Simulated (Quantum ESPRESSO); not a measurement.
System: BaTiO$_{3}$, space group P4mm, 5 atoms in the cell. The cell is scaled at fixed shape and fractional positions. At 12.86 Å³/atom, a = 4.000 Å, c = 4.018 Å (tetragonal axes). Computed with Quantum ESPRESSO 7.5: PBE, SG15 PBE 1.2, no spin polarisation, no spin-orbit coupling, 7×7×7 k mesh, 952 eV cutoff, Fermi-Dirac smearing of 0.05 eV.

At 12.86 Å³/atom the direct gap is 2.13 eV (Γ).

How does this gap move from 12.08 Å³/atom to 13.63 Å³/atom?

Γ falls by 0.16 eV. A straight line against ln V has a slope of −1.3 eV at Γ.

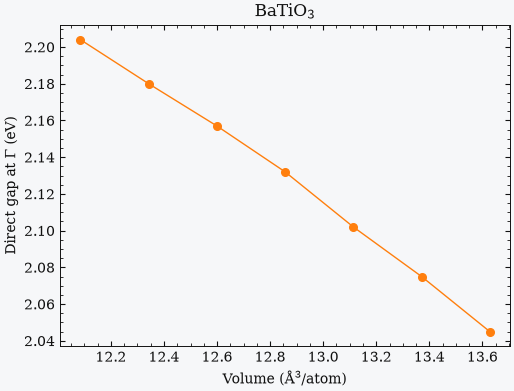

Direct gap at Γ.

| volume | Γ (eV) |
| --- | --- |
| 12.08 Å³/atom | 2.20 |
| 12.34 Å³/atom | 2.18 |
| 12.60 Å³/atom | 2.16 |
| 12.86 Å³/atom | 2.13 |
| 13.11 Å³/atom | 2.10 |
| 13.37 Å³/atom | 2.08 |
| 13.63 Å³/atom | 2.04 |

The smallest gap over all k points computed is 2.11, 2.06, 2.02, 1.97, 1.93, 1.88 and 1.84 eV in turn; it lies up to 0.21 eV under the lowest value plotted. LDA, GGA and most meta-GGA functionals understate gaps. A mesh with an odd division misses points of the zone boundary, where a smaller gap can lie.

Timing: 7 timed runs behind this (PBE single point; inputs of 5 atoms) took 46 to 69 s of wall time each (median 64 s), on 2 MPI ranks of Arm Neoverse V1. Launch command: `OMP_NUM_THREADS=1 mpirun -n 2 pw.x -nk 2 -in pw.in > pw.out`. The hosts were shared, so the times are rough.
